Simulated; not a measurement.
## A series of single points on ZrO₂

System: ZrO₂ (P2₁, 6 atoms in the cell).
Method: DFT PBE, scalar-relativistic, plane waves, PAW, PAW set soft_1, no spin polarisation.

The 6 runs differ only in the geometry, by a shift of atoms along one path in a fixed cell. The shift s is measured from run 4: O3 moves along the Cartesian direction (−1.00, 0.00, 0.00), and Zr1, Zr2, O4, O5 and O6 with it in fixed proportion. The structure derives from an entry of the Crystallography Open Database.

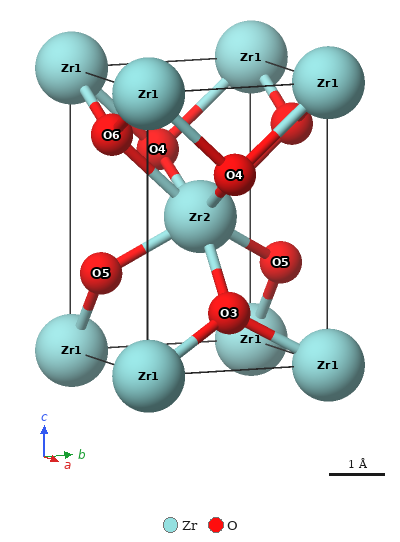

Figure 1. The structure of run 4 (ball-and-stick view of the cell of the calculation, seen slightly off an axis; atoms are numbered from 1 in the order of the input).

### Input of run 4
```yaml
crystal:
  lattice:
    - [3.6208126316, 0.0, 0.0]
    - [0.0, 3.6208126316, 0.0]
    - [0.0, 0.0, 5.28428118]
  atoms:
    - { symbol: Zr, position: [0.0174229437, -0.0009558562, 0.0] }
    - { symbol: Zr, position: [0.5174229437, 0.5009558562, 0.5] }
    - { symbol: O, position: [-0.1032364936, 0.4992163965, 0.1925174606] }
    - { symbol: O, position: [0.0038944599, 0.4844233862, 0.6925174606] }
    - { symbol: O, position: [0.3967635064, 0.0007836035, 0.3074825394] }
    - { symbol: O, position: [0.5038944599, 0.0155766138, 0.8074825394] }
basis:
  ecutwfc: 520.0
kpoints:
  mp_grid: { grid: [6, 6, 4] }
hamiltonian:
  xc: pbe
  pseudopotentials: { kind: paw, paw: { folder: soft_1 } }
scf:
  occupations: { method: gaussian, width: 0.05 }
output:
  forces: true
  stress: true
  eigenvalues: true
```

Command:
```bash
dft run input.yaml --threads 2 --pin off --max-ram 4096MiB --backend cpu --events-out ev --progress --plain --runs-dir out
```

Run 2 differs from it as follows:
```diff
-    - { symbol: Zr, position: [0.0174229437, -0.0009558562, 0.0] }
-    - { symbol: Zr, position: [0.5174229437, 0.5009558562, 0.5] }
-    - { symbol: O, position: [-0.1032364936, 0.4992163965, 0.1925174606] }
-    - { symbol: O, position: [0.0038944599, 0.4844233862, 0.6925174606] }
-    - { symbol: O, position: [0.3967635064, 0.0007836035, 0.3074825394] }
-    - { symbol: O, position: [0.5038944599, 0.0155766138, 0.8074825394] }
+    - { symbol: Zr, position: [0.0058076479, -0.0009558562, 0.0] }
+    - { symbol: Zr, position: [0.5058076479, 0.5009558562, 0.5] }
+    - { symbol: O, position: [-0.0344121645, 0.4992163965, 0.1925174606] }
+    - { symbol: O, position: [0.0012981533, 0.4844233862, 0.6925174606] }
+    - { symbol: O, position: [0.4655878355, 0.0007836035, 0.3074825394] }
+    - { symbol: O, position: [0.5012981533, 0.0155766138, 0.8074825394] }
```

### Results, with one run withheld

| run | shift s of O3 (Å) | free energy per atom, from the lowest run given (meV) | pressure (GPa) | gap on the mesh (eV) | force along the path (eV/Å) |
| --- | --- | --- | --- | --- | --- |
| 1 | −0.3738 | 0.00 | 0.09 | 4.07 | 0.000 |
| 2 | −0.2492 | ? | ? | ? | ? |
| 3 | −0.1246 | 6.69 | 0.63 | 3.96 | −0.453 |
| 4 | 0.0000 | 21.98 | 1.55 | 3.64 | −1.070 |
| 5 | 0.1246 | 53.16 | 3.21 | 3.42 | −1.979 |
| 6 | 0.2492 | 106.09 | 5.86 | 3.31 | −3.164 |

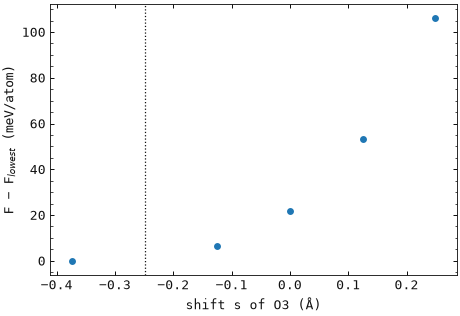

Figure 2. Free energy per atom of the runs given; the dotted line marks run 2.

Estimate the energy of run 2 from the others.

A cubic polynomial in the coordinate, fitted to the 5 runs given, misses them by at most 0.01 meV per atom. With x = s + 0.0249, it reads F = 17.852 + 154.07 x + 472.72 x² + 509.58 x³ (meV per atom). At run 2 it gives 1.33 meV per atom, and the run itself gives 1.13. The slope of the fit gives a force −dF/ds of −0.114 eV/Å along the path (summed over the atoms that move), and the printed forces give −0.128 eV/Å. The fit has no minimum inside this range. The gap on the mesh lies between 3.31 eV (run 6) and 4.12 eV (run 2); run 2 has 4.12 eV. These are gaps of this functional on this mesh, which can miss the band edges; they aren't the measured gap.

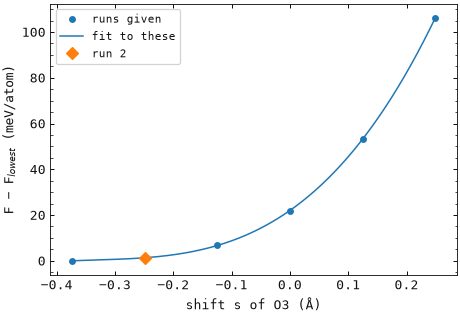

Figure 3. The fit and the withheld run.

### Output, shortened to warnings, some set-up lines, iterations and results (run 2)
```
Basis set: ecut = 520 eV, 1859 PW (Γ), exchange–correlation on 54×54×80 points (8 copies of the dense FFT grid, shifted against one another)
Symmetry: 2 space group operations
k-points: 56 of 144 (time reversal used)
Initial density: superposition of atomic densities (chi_scale 0.1, normalization cell, long waves kept (reshape's long-wave potential 0.00 eV rms))
[...]
SCF iter   1: F=—  HF=-10648.048982 eV  |F-HF|=—  |Δ(HF+E_count)|=         —  Δρ=5.73e-2  dr2=2.09e0  ethr=3.10e-3  ⟨swp⟩=5.5  Hψ=6880  notcnv=0
SCF iter   2: F=—  HF=-10647.884924 eV  |F-HF|=—  |Δ(HF+E_count)|=   1.64e-1  Δρ=3.34e-2  dr2=5.33e-1  ethr=3.10e-3  ⟨swp⟩=2.5  Hψ=3014  notcnv=0  defer=110
SCF iter   3: F=—  HF=-10647.898980 eV  |F-HF|=—  |Δ(HF+E_count)|=   1.41e-2  Δρ=1.49e-2  dr2=1.83e-1  ethr=1.11e-3  ⟨swp⟩=2.1  Hψ=2489  notcnv=0  defer=111
SCF iter   4: F=—  HF=-10647.885902 eV  |F-HF|=—  |Δ(HF+E_count)|=   1.31e-2  Δρ=3.24e-3  dr2=6.34e-3  ethr=3.82e-4  ⟨swp⟩=2.0  Hψ=2690  notcnv=0  defer=111
SCF iter   5: F=—  HF=-10647.891837 eV  |F-HF|=—  |Δ(HF+E_count)|=   5.93e-3  Δρ=6.31e-4  dr2=2.80e-4  ethr=1.32e-5  ⟨swp⟩=2.0  Hψ=2365  notcnv=0  defer=55
SCF iter   6: F=—  HF=-10647.892218 eV  |F-HF|=—  |Δ(HF+E_count)|=   3.82e-4  Δρ=2.33e-4  dr2=3.08e-5  ethr=5.83e-7  ⟨swp⟩=2.2  Hψ=2527  notcnv=0  defer=55
SCF iter   7: F=—  HF=-10647.892259 eV  |F-HF|=—  |Δ(HF+E_count)|=   4.02e-5  Δρ=1.92e-4  dr2=2.11e-5  ethr=6.42e-8  ⟨swp⟩=2.0  Hψ=2520  notcnv=0  defer=55
SCF iter   8: F=—  HF=-10647.892256 eV  |F-HF|=—  |Δ(HF+E_count)|=   2.74e-6  Δρ=3.06e-5  dr2=4.63e-7  ethr=4.40e-8  ⟨swp⟩=2.0  Hψ=2243  notcnv=0  defer=55
SCF iter   9: F=-10647.892256 eV  HF=-10647.892256 eV  |F-HF|=9.58e-9  |Δ(HF+E_count)|=   4.37e-7  Δρ=3.01e-6  dr2=3.70e-9  ethr=2.08e-10  ⟨swp⟩=10.5  Hψ=7817  notcnv=0
SCF 1 converged in 9 iterations: F = -10647.892256 eV  dr2 = 3.70e-9
SCF converged after 9 iterations
Free energy (F): -10647.892256 eV
Harris-Foulkes:  -10647.892256 eV  (|F-HF|=9.58e-9)
Internal energy: -10647.892256 eV  (E = F + TS)
E sigma→0 (E₀):  -10647.892256 eV
Fermi energy:    12.727220 eV
--- Per-component energies (eV) ---
  E_band       = -165.102997
  E_kinetic    = 1308.749629
  E_local      = -2337.928075  (includes V_loc(G=0)·N_el)
  E_nonlocal   = 353.227463
  E_hartree    = 803.411382
  E_xc         = -599.426626
  E_vxc        = -735.769245  (∫ρ·V_xc dr)
  E_paw        = -6577.178317  (= ΣΔE_a)
  E_vpaw       = -360.206599  (= ΣTr[D̂ρ^β])
  E_aug_tail   = 0.000807  (compensation charges beyond the density's cutoff)
  E_ewald      = -3598.748520
  E_smearing   = -0.000000  (= −TS)
  E_closure    = -0.000000  (closes the sum)
  Σ components = -10647.892256   (vs F -10647.892256, Δ=0.00e0)
--- Forces (eV/Å), atoms counted from 1 ---
  atom   1  Zr    -0.05441520     0.19172467    -0.01803832
  atom   2  Zr    -0.05441520    -0.19172467     0.01803832
  atom   3  O      0.05458773     0.02762849    -0.09468339
  atom   4  O     -0.00018247     0.55999664     0.00117321
  atom   5  O      0.05458773    -0.02762849     0.09468339
  atom   6  O     -0.00018247    -0.55999664    -0.00117321
  max |Σ_I F_I| component: 1.99e-5 eV/Å
--- Stress (GPa, compression-positive) ---
        1.057591       0.000000      -0.000000
        0.000000      -0.330197      -0.532659
       -0.000000      -0.532659      -0.106265
  P = ⅓ Tr σ = 0.2070 GPa (2.070 kbar)
```

Run times: 6 timed runs behind this (PBE single point; inputs of 6 atoms) took 9.7 to 15 s of wall time each (median 14 s), on 2 threads of Arm Neoverse N1. The hosts were shared, so the times are rough. The program was a development build.
